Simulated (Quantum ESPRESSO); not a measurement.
## Ta: 7 runs along one coordinate

System: Ta (Fm-3m, 1 atom in the cell).
Method: Kohn-Sham DFT of a periodic cell, PBEsol, GBRV 1.5 PBEsol, no spin polarisation (Quantum ESPRESSO 7.5).

The 7 runs differ only in the geometry, by an even scaling of the cell at fixed fractional positions. The structure derives from an entry of the Crystallography Open Database.

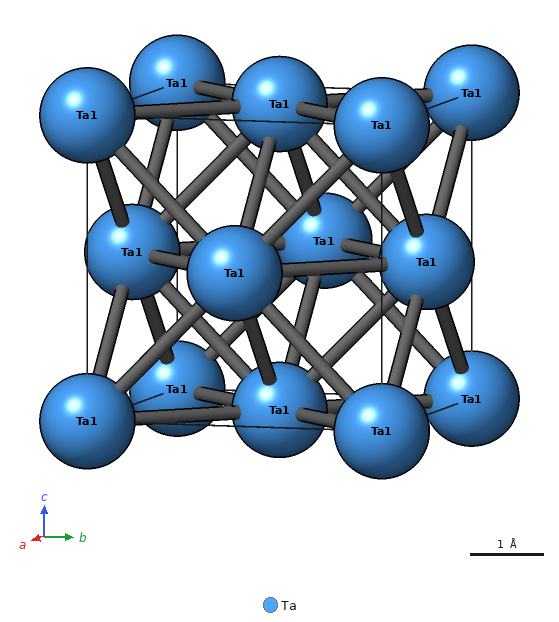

Figure 1. The structure of run 4 (ball-and-stick view of the cell 4 times as large as that of the calculation, set on its symmetry axes, seen slightly off an axis; atoms are numbered from 1 in the order of the input). An atom can appear more than once, as a periodic image.

### Input of run 4
```
&CONTROL
  calculation = 'scf'
  prefix = 'pwscf'
  outdir = './tmp'
  pseudo_dir = './pseudo'
  tprnfor = .true.
  tstress = .true.
  disk_io = 'low'
/
&SYSTEM
  ibrav = 0
  nat = 1
  ntyp = 1
  ecutwfc = 56
  ecutrho = 448
  nbnd = 12
  occupations = 'smearing'
  smearing = 'fd'
  degauss = 0.00367493
/
&ELECTRONS
  conv_thr = 2d-10
  electron_maxstep = 120
  mixing_beta = 0.5
/
ATOMIC_SPECIES
Ta   180.9479 ta_pbesol_v1.uspp.F.UPF
CELL_PARAMETERS angstrom
   0.0000000000    2.1100000000    2.1100000000
   2.1100000000    0.0000000000    2.1100000000
   2.1100000000    2.1100000000    0.0000000000
ATOMIC_POSITIONS crystal
Ta     0.0000000000    0.0000000000    0.0000000000
K_POINTS automatic
11 11 11 0 0 0
```

### File pp_density.in of run 4
```
&INPUTPP
  prefix = 'pwscf'
  outdir = './tmp'
  filplot = 'density.dat'
  plot_num = 0
/
&PLOT
  nfile = 1
  filepp(1) = 'density.dat'
  iflag = 3
  output_format = 6
  fileout = 'density.cube'
/
```

### File pp_potential.in of run 4
```
&INPUTPP
  prefix = 'pwscf'
  outdir = './tmp'
  filplot = 'potential.dat'
  plot_num = 11
/
&PLOT
  nfile = 1
  filepp(1) = 'potential.dat'
  iflag = 3
  output_format = 6
  fileout = 'potential.cube'
/
```

Command:
```bash
OMP_NUM_THREADS=1 mpirun -n 2 pw.x -nk 2 -in pw.in > pw.out
OMP_NUM_THREADS=1 mpirun -n 1 pp.x -in pp_density.in > pp_density.out
OMP_NUM_THREADS=1 mpirun -n 1 pp.x -in pp_potential.in > pp_potential.out
```

Run 5 has the same physical settings and fractional positions; its lattice vectors (Å) are:
```
   0.000000    2.123974    2.123974
   2.123974    0.000000    2.123974
   2.123974    2.123974    0.000000
```

### Results, with one run withheld

```tsv
run	volume per atom (Å³)	free energy per atom, from the lowest run given (meV)	pressure (GPa)
1	17.661	10.33	6.61
2	18.036	0.11	2.11
3	18.412	0.00	−2.00
4	18.788	9.12	−5.77
5	19.164	?	?
6	19.539	51.90	−12.33
7	19.915	84.14	−15.17
```

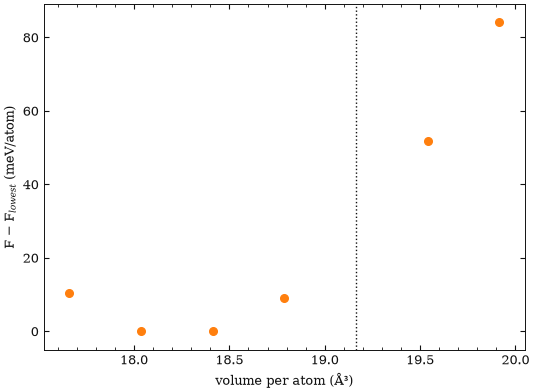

Figure 2. Free energy per atom of the runs given; the dotted line marks run 5.

What should run 5 give?

A cubic polynomial in V^(−2/3) (the Birch–Murnaghan form), fitted to the 6 runs given, misses them by at most 0.01 meV per atom. With x = V^(−2/3) − 0.14195 Å⁻², it reads F = 6.1504 − 6015.8 x + 1.2426e+06 x² − 2.0925e+06 x³ (meV per atom). At run 5 it gives 26.71 meV per atom, and the run itself gives 26.67. The slope of the fit gives a pressure −dF/dV of −9.18 GPa there, and the run prints −9.20 GPa. The fit has its minimum at 18.227 Å³ per atom, where V d²F/dV² gives 200 GPa: the bulk modulus at this level, since symmetry fixes the shape and the positions.

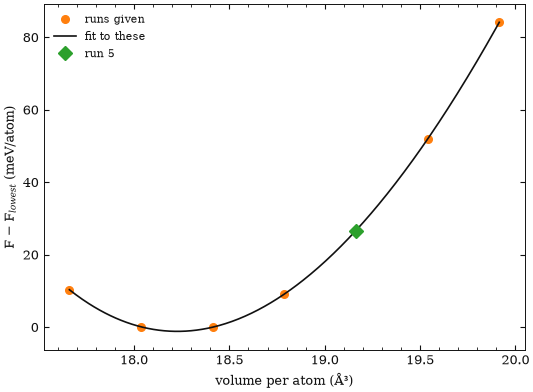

Figure 3. The fit and the withheld run.

### Some lines of the output (run 5)
```
[...]
     unit-cell volume          =     129.3225 (a.u.)^3
     number of k points=    56  Fermi-Dirac smearing, width (Ry)=  0.0037
     total energy              =    -141.72973913 Ry
     total energy              =    -141.73200298 Ry
     total energy              =    -141.73221228 Ry
     total energy              =    -141.73221937 Ry
     total energy              =    -141.73221976 Ry
     total energy              =    -141.73221977 Ry
     the Fermi energy is    17.5564 ev
!    total energy              =    -141.73221977 Ry
     The total energy is F=E-TS. E is the sum of the following terms:
     Computing stress (Cartesian axis) and pressure
          total   stress  (Ry/bohr**3)                   (kbar)     P=      -92.01
```

Notes on the run: negative rho. Spin–orbit coupling is left out, which matters for Ta.

Run times: 7 timed runs behind this (PBEsol single point) took 6.2 to 9.1 s of wall time each (median 7 s), on 2 MPI ranks of Arm Neoverse V2. The hosts were shared with other jobs, which can slow a run.
